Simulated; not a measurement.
**Two runs on NiSi2**

System: NiSi2 (3 atoms in the cell).
Method of run A: Kohn-Sham DFT of a periodic cell, PBE with D4, built-in PAW, spin-polarised.

The structure derives from an entry of the Crystallography Open Database. Text and figures count atoms from 1; the logs count them from 0 in places.

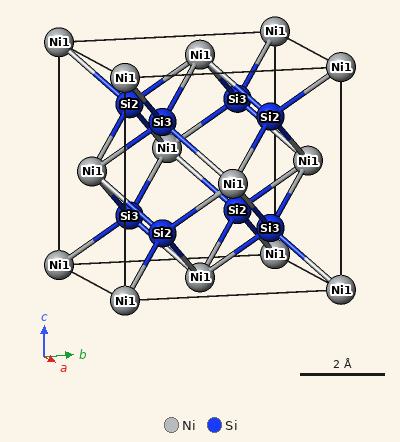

Fig. 1: The structure as given in the input (ball-and-stick view of the cell 4 times as large as that of the calculation, set on its symmetry axes, seen slightly off an axis; atoms are numbered from 1 in the order of the input). An atom can appear more than once, as a periodic image.

The input, run A:
```yaml
crystal:
  lattice:
    - [0.0, 2.703, 2.703]
    - [2.703, 0.0, 2.703]
    - [2.703, 2.703, 0.0]
  atoms:
    - { symbol: Ni, position: [0.0, 0.0, 0.0], spin: 1.0 }
    - { symbol: Si, position: [0.75, 0.75, 0.75] }
    - { symbol: Si, position: [0.25, 0.25, 0.25] }
hamiltonian:
  xc: pbe
  pseudopotentials: { kind: paw }
  dispersion: d4
magnetization:
  spin_polarized: true
kpoints:
  mp_grid: { grid: [9, 9, 9] }
scf:
  occupations: { method: fermi_dirac, width: 0.05 }
output:
  forces: true
  stress: true
relax:
  f_tol: 0.01
  max_steps: 40
  cell: { stress_tol: 0.05 }
```

Launched with:
```bash
dft run input.yaml --threads 2 --pin off --max-ram 5632MiB --backend cpu --events-out ev --progress --plain --runs-dir out
```

Hardware: 2 threads of Intel Xeon (Sapphire Rapids), 16 GiB of memory available, shared host.

Output, shortened to warnings, some set-up lines, iterations and results (run A):
```
WARN: the starting moments were not kept: the SCF closed with an absolute magnetisation of 4.6e-7 μB, where they sum to 1 μB in size (1 site). That is at most 0.1 of that sum. Measured as dr2_m measures the in/out step, that magnetisation stands 1.8e-13 eV from none, at or under the dr2_threshold of 1.0e-7 eV: it is no larger than a step whose dr2_m would equal this threshold. The system may hold …
Basis set: ecut = 420 eV, 749 PW (Γ), exchange–correlation on 54×54×54 points (8 copies of the dense FFT grid, shifted against one another)
Symmetry: 48 space group operations
k-points: 35 of 729
Initial density: superposition of atomic densities (chi_scale 0.1, normalization cell)
[...]
SCF iter   1: F=—  HF=-7112.328101 eV  |F-HF|=—  |Δ(HF+E_count)|=         —  Δρ=6.81e-2 (↑6.81e-2 ↓3.04e-2)  dr2=1.37e0  dr2_m=5.03e-1  M=0.211 μB ∫|m|=0.638 μB  β_m=0.30  …
SCF iter   2: F=—  HF=-7112.107977 eV  |F-HF|=—  |Δ(HF+E_count)|=   2.20e-1  Δρ=5.11e-2 (↑2.39e-2 ↓5.11e-2)  dr2=1.10e0  dr2_m=3.72e-1  M=0.233 μB ∫|m|=0.475 μB  β_m=0.40  …
SCF iter   3: F=—  HF=-7113.057693 eV  |F-HF|=—  |Δ(HF+E_count)|=   9.50e-1  Δρ=3.49e-2 (↑2.41e-2 ↓3.49e-2)  dr2=5.69e-1  dr2_m=2.44e-1  M=0.206 μB ∫|m|=0.371 μB  β_m=0.34  …
SCF iter   4: F=—  HF=-7113.683378 eV  |F-HF|=—  |Δ(HF+E_count)|=   6.26e-1  Δρ=2.00e-2 (↑1.45e-2 ↓2.00e-2)  dr2=1.93e-1  dr2_m=8.78e-2  M=0.136 μB ∫|m|=0.213 μB  β_m=0.61  …
SCF iter   5: F=—  HF=-7113.691504 eV  |F-HF|=—  |Δ(HF+E_count)|=         —  Δρ=1.28e-2 (↑1.28e-2 ↓1.05e-2)  dr2=1.35e-1  dr2_m=9.48e-4  M=0.010 μB ∫|m|=0.027 μB  β_m=0.61  …
[... 36 lines ...]
SCF iter   6: F=—  HF=-7113.769312 eV  |F-HF|=—  |Δ(HF+E_count)|=  4.87e-10  Δρ=1.74e-7 (↑1.74e-7 ↓1.74e-7)  dr2=3.56e-11  dr2_m=1.31e-17  M=0.000 μB ∫|m|=0.000 μB  β_m=0.77  …
SCF iter   7: F=—  HF=-7113.769312 eV  |F-HF|=—  |Δ(HF+E_count)|=  4.73e-11  Δρ=6.23e-8 (↑6.23e-8 ↓6.22e-8)  dr2=4.63e-12  dr2_m=1.25e-18  M=0.000 μB ∫|m|=0.000 μB  β_m=0.88  …
SCF iter   8: F=-7113.769312 eV  HF=-7113.769312 eV  |F-HF|=6.37e-12  |Δ(HF+E_count)|=  1.18e-11  Δρ=7.82e-8 (↑7.81e-8 ↓7.82e-8)  dr2=7.23e-12  dr2_m=1.20e-18  M=0.000 μB …
SCF 4 converged in 8 iterations: F = -7113.769312 eV  dr2 = 7.23e-12
relax step   4: F+E_penalty+E_count = -7113.76931209 eV  Δ(F+E_penalty+E_count) = +9.908e-5 eV  max|allowed force component| = 6.322e-17 eV/Å  Δτ_max = 0.0000 Å  P = +0.009 …
basis re-selected at this cell: Δ(F+E_penalty+E_count) = +9.908e-5 eV, ΔP = -0.001 GPa vs the last step (what re-selecting the basis moved, of the pressure what is left beyond the Pulay correction that the steps carried, after the strain that the cell walked since its last selection, with what the …
SCF converged after 8 iterations
Magnetization: 0.0000 μB (13.0000 up, 13.0000 down)
Absolute magnetization: 0.0000 μB (∫|ρ↑−ρ↓|, with the PAW one-centre terms)
Spin contamination: 0.0000 ħ² per cell (⟨S²⟩ above its minimum at these occupations)
Per-site moments (μB) at R_I (Å): [(3.6357432099492486e-10, 0.9625271009796906), (-7.41441066901683e-11, 0.9625271009796906), (-7.414415329638146e-11, 0.9625271009796906)]
Free energy (F): -7113.769312 eV
Harris-Foulkes:  -7113.769312 eV  (|F-HF|=6.37e-12)
Internal energy: -7113.761140 eV  (E = F + TS)
E sigma→0 (E₀):  -7113.765226 eV
Entropy (-TS):   -0.008172 eV (-2.724 meV/atom)
Fermi energy:    13.487158 eV
--- Per-component energies (eV) ---
  E_band       = -340.915386
  E_kinetic    = 371.357882
  E_local      = -4893.345205  (includes V_loc(G=0)·N_el)
  E_nonlocal   = 679.526277
  E_hartree    = 2116.955491
  E_xc         = -199.750830
  E_vxc        = -209.116410  (∫ρ·V_xc dr)
  E_paw        = -2651.184367  (= ΣΔE_a)
  E_vpaw       = -523.249128  (= ΣTr[D̂ρ^β])
  E_aug_tail   = 0.000463  (compensation charges beyond the density's cutoff)
  E_ewald      = -2535.938790
  E_disp       = -1.382061  (pairwise vdW)
  E_smearing   = -0.008172  (= −TS)
  E_closure    = 0.000000  (closes the sum)
  Σ components = -7113.769312   (vs F -7113.769312, Δ=0.00e0)
--- Forces (eV/Å), atoms counted from 1 ---
  atom   1  Ni    -0.00000000    -0.00000000    -0.00000000
  atom   2  Si     0.00000000    -0.00000000    -0.00000000
  atom   3  Si     0.00000000     0.00000000     0.00000000
  max |Σ_I F_I| component: 9.25e-17 eV/Å
--- Stress (GPa, compression-positive) ---
        0.009177      -0.000000      -0.000000
       -0.000000       0.009177      -0.000000
       -0.000000      -0.000000       0.009177
  P = ⅓ Tr σ = 0.0092 GPa (0.092 kbar)
--- Relaxed structure (3 steps of the walk, 3 accepted, 1 SCFs on fresh bases) ---
  F+E_penalty+E_count = -7113.76931209 eV   max|allowed force component| = 6.322e-17 eV/Å   (the final SCF, on the basis selected at the relaxed cell)
[...]
```

Run B used a changed input.

The two runs side by side:

```csv
quantity,run A,run B
outcome,converged,converged
free energy per atom (eV),−2371.2564,−2371.2454
"energy per atom, smearing taken to zero (eV)",−2371.2551,−2371.2440
net moment of the cell (μB),0.00,0.00
absolute moment of the cell (μB),0.00,0.00
pressure (GPa),0.01,0.01
volume per atom (Å³),13.04,13.02
largest force (eV/Å),0.000,0.000
SCF iterations,38,38
irreducible k-points,35,35
wall time (shared host),7.9 s,6.3 s
```

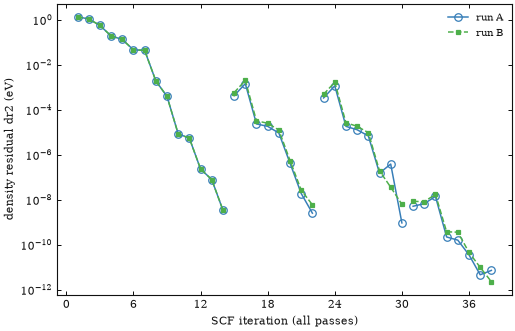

Fig. 2: Convergence of the two runs: density residual dr2 against the SCF iteration. A break in a curve parts two SCF passes. Run A takes 38 iterations in all, and run B takes 38.

Which change of the input explains these differences?

The change (lines with − go, lines with + come):
```diff
-  dispersion: d4
+  dispersion: d3bj
```

The total energies belong to different models, so their difference says nothing on which is more stable or more accurate. The volume per atom goes from 13.04 to 13.02 Å³. The number of SCF iterations is the same.

Output, shortened to warnings, some set-up lines, iterations and results (run B):
```
WARN: the starting moments were not kept: the SCF closed with an absolute magnetisation of 4.6e-7 μB, where they sum to 1 μB in size (1 site). That is at most 0.1 of that sum. Measured as dr2_m measures the in/out step, that magnetisation stands 1.8e-13 eV from none, at or under the dr2_threshold of 1.0e-7 eV: it is no larger than a step whose dr2_m would equal this threshold. The system may hold …
Basis set: ecut = 420 eV, 749 PW (Γ), exchange–correlation on 54×54×54 points (8 copies of the dense FFT grid, shifted against one another)
Symmetry: 48 space group operations
k-points: 35 of 729
Initial density: superposition of atomic densities (chi_scale 0.1, normalization cell)
[...]
SCF iter   1: F=—  HF=-7112.294182 eV  |F-HF|=—  |Δ(HF+E_count)|=         —  Δρ=6.81e-2 (↑6.81e-2 ↓3.04e-2)  dr2=1.37e0  dr2_m=5.03e-1  M=0.211 μB ∫|m|=0.638 μB  β_m=0.30  …
SCF iter   2: F=—  HF=-7112.074058 eV  |F-HF|=—  |Δ(HF+E_count)|=   2.20e-1  Δρ=5.11e-2 (↑2.39e-2 ↓5.11e-2)  dr2=1.10e0  dr2_m=3.72e-1  M=0.233 μB ∫|m|=0.475 μB  β_m=0.40  …
SCF iter   3: F=—  HF=-7113.023775 eV  |F-HF|=—  |Δ(HF+E_count)|=   9.50e-1  Δρ=3.49e-2 (↑2.41e-2 ↓3.49e-2)  dr2=5.69e-1  dr2_m=2.44e-1  M=0.206 μB ∫|m|=0.371 μB  β_m=0.34  …
SCF iter   4: F=—  HF=-7113.649460 eV  |F-HF|=—  |Δ(HF+E_count)|=   6.26e-1  Δρ=2.00e-2 (↑1.45e-2 ↓2.00e-2)  dr2=1.93e-1  dr2_m=8.78e-2  M=0.136 μB ∫|m|=0.213 μB  β_m=0.61  …
SCF iter   5: F=—  HF=-7113.657586 eV  |F-HF|=—  |Δ(HF+E_count)|=         —  Δρ=1.28e-2 (↑1.28e-2 ↓1.05e-2)  dr2=1.35e-1  dr2_m=9.48e-4  M=0.010 μB ∫|m|=0.027 μB  β_m=0.61  …
[... 36 lines ...]
SCF iter   6: F=—  HF=-7113.736065 eV  |F-HF|=—  |Δ(HF+E_count)|=  9.90e-10  Δρ=1.97e-7 (↑1.97e-7 ↓1.97e-7)  dr2=4.58e-11  dr2_m=3.01e-17  M=-0.000 μB ∫|m|=0.000 μB  β_m=0.69 …
SCF iter   7: F=—  HF=-7113.736065 eV  |F-HF|=—  |Δ(HF+E_count)|=  1.14e-10  Δρ=9.08e-8 (↑9.08e-8 ↓9.07e-8)  dr2=9.88e-12  dr2_m=2.72e-18  M=-0.000 μB ∫|m|=0.000 μB  β_m=0.85 …
SCF iter   8: F=-7113.736065 eV  HF=-7113.736065 eV  |F-HF|=1.82e-12  |Δ(HF+E_count)|=  2.36e-11  Δρ=4.38e-8 (↑4.38e-8 ↓4.38e-8)  dr2=2.28e-12  dr2_m=5.49e-19  M=-0.000 μB …
SCF 4 converged in 8 iterations: F = -7113.736065 eV  dr2 = 2.28e-12
relax step   4: F+E_penalty+E_count = -7113.73606475 eV  Δ(F+E_penalty+E_count) = +1.181e-4 eV  max|allowed force component| = 1.010e-16 eV/Å  Δτ_max = 0.0000 Å  P = +0.014 …
basis re-selected at this cell: Δ(F+E_penalty+E_count) = +1.181e-4 eV, ΔP = -0.001 GPa vs the last step (what re-selecting the basis moved, of the pressure what is left beyond the Pulay correction that the steps carried, after the strain that the cell walked since its last selection, with what the …
SCF converged after 8 iterations
Magnetization: -0.0000 μB (13.0000 up, 13.0000 down)
Absolute magnetization: 0.0000 μB (∫|ρ↑−ρ↓|, with the PAW one-centre terms)
Spin contamination: 0.0000 ħ² per cell (⟨S²⟩ above its minimum at these occupations)
Per-site moments (μB) at R_I (Å): [(6.491322358556536e-11, 0.9619507719893206), (-1.0784563481765407e-10, 0.9619507719893206), (-1.0784565843132156e-10, 0.9619507719893208)]
Free energy (F): -7113.736065 eV
Harris-Foulkes:  -7113.736065 eV  (|F-HF|=1.82e-12)
Internal energy: -7113.727808 eV  (E = F + TS)
E sigma→0 (E₀):  -7113.731937 eV
Entropy (-TS):   -0.008256 eV (-2.752 meV/atom)
Fermi energy:    13.519814 eV
--- Per-component energies (eV) ---
  E_band       = -340.322936
  E_kinetic    = 371.481392
  E_local      = -4890.953009  (includes V_loc(G=0)·N_el)
  E_nonlocal   = 679.502057
  E_hartree    = 2116.015903
  E_xc         = -199.803770
  E_vxc        = -209.187536  (∫ρ·V_xc dr)
  E_paw        = -2651.161640  (= ΣΔE_a)
  E_vpaw       = -523.198132  (= ΣTr[D̂ρ^β])
  E_aug_tail   = 0.000626  (compensation charges beyond the density's cutoff)
  E_ewald      = -2537.458135
  E_disp       = -1.351231  (pairwise vdW)
  E_smearing   = -0.008256  (= −TS)
  E_closure    = 0.000000  (closes the sum)
  Σ components = -7113.736065   (vs F -7113.736065, Δ=0.00e0)
--- Forces (eV/Å), atoms counted from 1 ---
  atom   1  Ni    -0.00000000     0.00000000     0.00000000
  atom   2  Si     0.00000000    -0.00000000    -0.00000000
  atom   3  Si     0.00000000     0.00000000     0.00000000
  max |Σ_I F_I| component: 3.70e-17 eV/Å
--- Stress (GPa, compression-positive) ---
        0.013540      -0.000000       0.000000
       -0.000000       0.013540       0.000000
       -0.000000      -0.000000       0.013540
  P = ⅓ Tr σ = 0.0135 GPa (0.135 kbar)
--- Relaxed structure (3 steps of the walk, 3 accepted, 1 SCFs on fresh bases) ---
  F+E_penalty+E_count = -7113.73606475 eV   max|allowed force component| = 1.010e-16 eV/Å   (the final SCF, on the basis selected at the relaxed cell)
[...]
```

For both runs: Warnings: starting moments were lost or changed.
